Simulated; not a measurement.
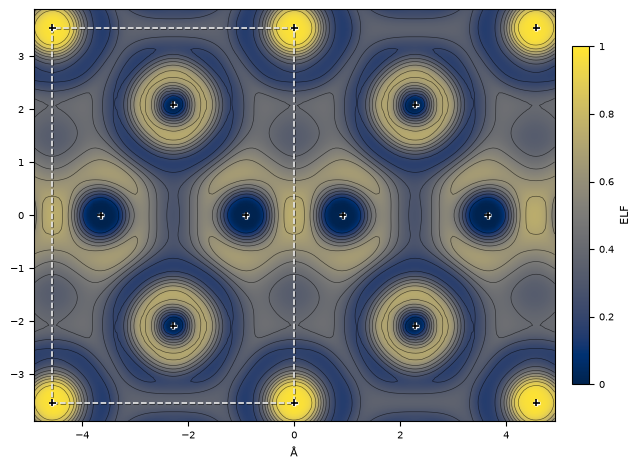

The ELF on a plane through atoms (crosses mark nuclei in the plane).

All numbers below come from DFT PBE, scalar-relativistic, plane waves, PAW.

Candidates:
A. CoB2W2, a = 3.18 Å, b = 4.56 Å, c = 7.08 Å, α = 90.00°, β = 90.00°, γ = 90.00°. Space group Immm; not relaxed (largest force 0.7 eV/Å); computed pressure about 2 GPa in this cell; the program warned that a starting moment wasn't kept; spin-polarised, but the moments vanished.
B. HfNi5, a = 6.68 Å, b = 6.68 Å, c = 6.68 Å, α = 90.00°, β = 90.00°, γ = 90.00°. Space group F-43m; a cell that goes back to a database of computed crystals (as listed there, or changed since), not necessarily the ambient phase; spin-polarised.

**Which system is this?**

Candidate A: CoB2W2 on the (100) plane of the conventional cell, which holds Co, B and W. B–B (1.83 Å): the ELF peaks at about 0.75 between the atoms.

Wall-clock times: PBE single point (5 atoms), 3.1 min; PBE cell relaxation (6 atoms), 7.8 min. They ran on one thread of Arm Neoverse V2. The times give a sense of scale, and aren't a controlled comparison. The hosts were shared, and the program was a development build.
